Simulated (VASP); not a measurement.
# What a change does: single-point calculation on Cu2O

System: Cu2O (P1, 6 atoms in the cell).
Method of the first run: Kohn-Sham DFT of a periodic cell, LDA, VASP PAW LDA potentials, recommended, no spin polarisation (VASP 6.6.1).

The structure derives from an entry of the Crystallography Open Database. 

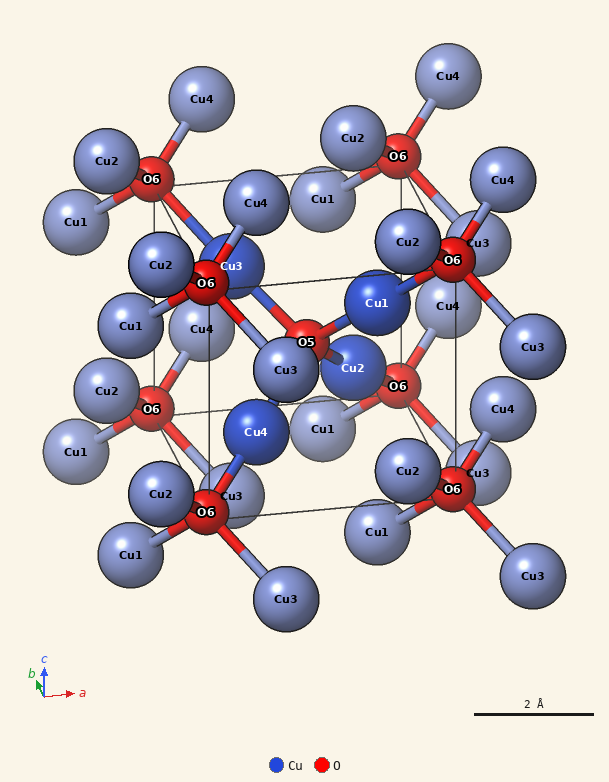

Figure 1. The structure (ball-and-stick view of the cell of the calculation, seen at an oblique angle; neighbours outside the cell are drawn fainter; atoms are numbered from 1 in the order of the input). Near neighbours in the crystal (not all of them lie inside the picture): Cu has 2 O at 1.74 to 2.02 Å; O has 4 Cu at 1.74 to 2.02 Å.

INCAR, the first run:
```
SYSTEM = Cu2O
ADDGRID = .False. ; ALGO = Normal
EDIFF = 1E-8 ; ENCUT = 900
GGA = CA ; ISIF = 2
ISMEAR = 0 ; LASPH = .True.
LCHARG = .False. ; LREAL = .False.
LWAVE = .False. ; NELM = 100
PREC = Accurate ; SIGMA = 0.05
```

KPOINTS, the first run:
```
k-points
0
Gamma
  9 9 9
  0 0 0
```

POSCAR, the first run:
```
Cu2O
1.0
    4.2600000000      0.0000000000      0.0000000000
    0.0000000000      4.2600000000      0.0000000000
    0.0000000000      0.0000000000      4.2600000000
Cu O
4 2
Direct
    0.7406440000      0.2623680000      0.7551740000
    0.7524060000      0.7549870000      0.2489440000
    0.2557810000      0.7424310000      0.7464900000
    0.2482210000      0.2537980000      0.2447950000
    0.5130400000      0.5271840000      0.4871870000
   -0.0062810000      0.0231120000      0.0255030000
```

Launched with:
```bash
cat potpaw_LDA.64/Cu/POTCAR potpaw_LDA.64/O/POTCAR > POTCAR
mpirun -np 1 vasp_std > vasp.out
```

Hardware: 1 thread of Intel Xeon (Sapphire Rapids), 192 GiB of memory available, shared host.

OSZICAR and lines of OUTCAR (the first run):
```
N       E                     dE             d eps       ncg     rms          rms(c)
DAV:   1     0.614435485470E+03    0.61444E+03   -0.35802E+04 24122   0.399E+03
DAV:   2     0.783389225596E+02   -0.53610E+03   -0.52365E+03 24132   0.608E+02
DAV:   3    -0.292079490949E+02   -0.10755E+03   -0.10402E+03 34548   0.285E+02
DAV:   4    -0.382102700215E+02   -0.90023E+01   -0.88566E+01 37310   0.854E+01
DAV:   5    -0.383456642246E+02   -0.13539E+00   -0.13511E+00 35319   0.138E+01    0.187E+01
DAV:   6    -0.356624552942E+02    0.26832E+01   -0.72197E+01 33703   0.167E+02    0.128E+01
DAV:   7    -0.320493753621E+02    0.36131E+01   -0.16942E+01 32096   0.111E+02    0.347E+00
DAV:   8    -0.321866855594E+02   -0.13731E+00   -0.28188E+00 36219   0.262E+01    0.175E+00
DAV:   9    -0.321582736443E+02    0.28412E-01   -0.30524E-01 33357   0.245E+01    0.139E+00
DAV:  10    -0.321322847639E+02    0.25989E-01   -0.10406E-01 36451   0.127E+01    0.450E-01
DAV:  11    -0.321304729956E+02    0.18118E-02   -0.28046E-02 36295   0.292E+00    0.269E-01
DAV:  12    -0.321298117507E+02    0.66124E-03   -0.46289E-03 34791   0.146E+00    0.168E-01
DAV:  13    -0.321294643831E+02    0.34737E-03   -0.16366E-03 41694   0.971E-01    0.750E-02
DAV:  14    -0.321293777806E+02    0.86602E-04   -0.55052E-04 32949   0.390E-01    0.225E-02
DAV:  15    -0.321293766732E+02    0.11074E-05   -0.67294E-05 36234   0.216E-01    0.144E-02
DAV:  16    -0.321293755371E+02    0.11361E-05   -0.16505E-05 35601   0.152E-01    0.955E-03
DAV:  17    -0.321293739471E+02    0.15900E-05   -0.15547E-05 38345   0.559E-02    0.464E-03
DAV:  18    -0.321293737138E+02    0.23325E-06   -0.21844E-06 31389   0.392E-02    0.242E-03
DAV:  19    -0.321293736470E+02    0.66827E-07   -0.11686E-06 34652   0.122E-02    0.108E-03
DAV:  20    -0.321293736275E+02    0.19454E-07   -0.10135E-07 29864   0.815E-03    0.240E-04
DAV:  21    -0.321293736278E+02   -0.24102E-09   -0.17588E-08 13615   0.234E-03
   1 F= -.32129374E+02 E0= -.32129374E+02  d E =-.479963E-14
[... from OUTCAR:]
  free energy    TOTEN  =       -32.12937363 eV
  energy without entropy =      -32.12937363  energy(sigma->0) =      -32.12937363
 E-fermi :   4.6820     XC(G=0): -11.4965     alpha+bet :-10.1307
  free  energy   TOTEN  =       -32.1293736278 eV
  energy  without entropy=      -32.1293736278  energy(sigma->0) =      -32.12937363
```

The input of the second run differs as follows (lines with − go, lines with + come):
```diff
-EDIFF = 1E-8 ; ENCUT = 900
+EDIFF = 1E-7 ; ENCUT = 500
-  9 9 9
+  7 7 7
-    0.7406440000      0.2623680000      0.7551740000
-    0.7524060000      0.7549870000      0.2489440000
-    0.2557810000      0.7424310000      0.7464900000
-    0.2482210000      0.2537980000      0.2447950000
-    0.5130400000      0.5271840000      0.4871870000
-   -0.0062810000      0.0231120000      0.0255030000
+    0.7500000000      0.2500000000      0.7500000000
+    0.7500000000      0.7500000000      0.2500000000
+    0.2500000000      0.7500000000      0.7500000000
+    0.2500000000      0.2500000000      0.2500000000
+    0.5000000000      0.5000000000      0.5000000000
+    0.0000000000      0.0000000000      0.0000000000
```

How does the second run compare with the first run?

With the same functional and potentials, the second run lies 60.8 meV per atom lower (other lines of the input change too). The gap on the mesh goes from 0.50 to 0.55 eV. The pressure goes from −5.08 to −7.52 GPa. The largest force goes from 2.578 to 0.000 eV/Å. The SCF takes 16 iterations against 21. The irreducible k-points go from 365 to 20. The plane waves at Γ go from 4769.0 to 1973.0. On the same kind of shared host the second run took about 0.017 times as long.

OSZICAR and lines of OUTCAR (the second run):
```
N       E                     dE             d eps       ncg     rms          rms(c)
DAV:   1     0.518926485230E+03    0.51893E+03   -0.25009E+04  1328   0.263E+03
DAV:   2     0.527452470337E+02   -0.46618E+03   -0.45504E+03  1329   0.474E+02
DAV:   3    -0.325122834448E+02   -0.85258E+02   -0.82661E+02  1948   0.228E+02
DAV:   4    -0.385329607322E+02   -0.60207E+01   -0.59540E+01  2060   0.676E+01
DAV:   5    -0.386048813920E+02   -0.71921E-01   -0.71856E-01  1902   0.967E+00    0.186E+01
DAV:   6    -0.360583719577E+02    0.25465E+01   -0.72099E+01  1858   0.159E+02    0.128E+01
DAV:   7    -0.324449753314E+02    0.36134E+01   -0.17020E+01  1785   0.101E+02    0.328E+00
DAV:   8    -0.325439002476E+02   -0.98925E-01   -0.21833E+00  1774   0.100E+01    0.157E+00
DAV:   9    -0.325029303670E+02    0.40970E-01   -0.11062E-01  1963   0.461E+00    0.710E-01
DAV:  10    -0.324955507409E+02    0.73796E-02   -0.52437E-02  1948   0.406E+00    0.266E-01
DAV:  11    -0.324942438262E+02    0.13069E-02   -0.85158E-03  2171   0.108E+00    0.638E-02
DAV:  12    -0.324941791021E+02    0.64724E-04   -0.84103E-04  1884   0.312E-01    0.238E-02
DAV:  13    -0.324941876251E+02   -0.85229E-05   -0.18231E-04  1918   0.179E-01    0.144E-02
DAV:  14    -0.324941846010E+02    0.30241E-05   -0.20183E-05  1851   0.921E-02    0.466E-03
DAV:  15    -0.324941842660E+02    0.33502E-06   -0.86376E-07  1813   0.142E-02    0.217E-03
DAV:  16    -0.324941842068E+02    0.59182E-07   -0.30954E-07  1252   0.493E-03
   1 F= -.32494184E+02 E0= -.32494184E+02  d E =-.844912E-14
[... from OUTCAR:]
  free energy    TOTEN  =       -32.49418421 eV
  energy without entropy =      -32.49418421  energy(sigma->0) =      -32.49418421
 E-fermi :   4.6848     XC(G=0): -11.4994     alpha+bet :-10.1307
  free  energy   TOTEN  =       -32.4941842068 eV
  energy  without entropy=      -32.4941842068  energy(sigma->0) =      -32.49418421
```

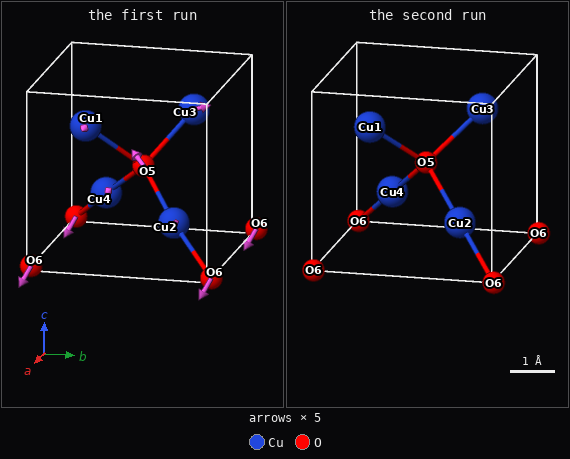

Figure 2. The two input geometries at one scale (ball-and-stick view of the cell of the calculation, seen slightly off an axis). The pink arrows on the first give the shifts of the atoms relative to the cell, with their mean removed, magnified 5 times. The atom that moves furthest is O6 (0.12 Å). Largest moves by element: O 0.12 Å, Cu 0.08 Å. (The mean shift of all atoms is removed.) The cell stays as it was. Among the contacts that change: Cu3–O6 2.022 → 1.845 Å, Cu2–O5 1.735 → 1.845 Å, Cu4–O5 1.922 → 1.845 Å, Cu2–O6 1.808 → 1.845 Å.

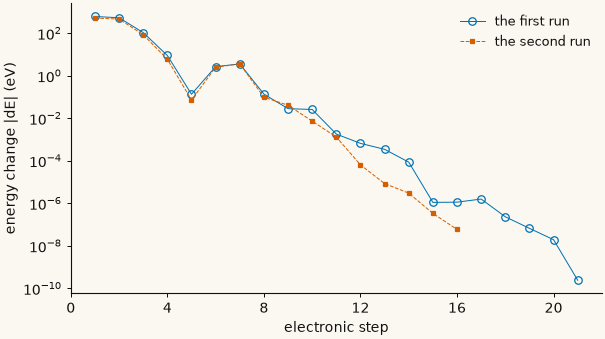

Figure 3. Convergence of the two runs: energy change |dE| against the electronic step. The first run takes 21 steps in all, and the second run takes 16.

The two runs side by side:

```tsv
quantity	the first run	the second run
outcome	converged	converged
free energy per atom (eV)	−5.3549	−5.4157
gap on the mesh (eV)	0.50	0.55
pressure (GPa)	−5.08	−7.52
largest force (eV/Å)	2.578	0.000
SCF iterations	21	16
irreducible k-points	365	20
plane waves at Γ	4769	1973
```

For the first run: The cell is under a tension of 5.1 GPa at this level, so it is not at its volume of zero pressure. For the second run: The settings depart from the standard set-up of this series, which can bear on the numbers.

Timing: of two timed runs behind this (LDA single point; inputs of 6 atoms), the shorter took 43 s of wall time and the longer 42 min, on one MPI rank of Intel Xeon Platinum 8488C (Sapphire Rapids). The machines were shared with other jobs, which can slow a run.
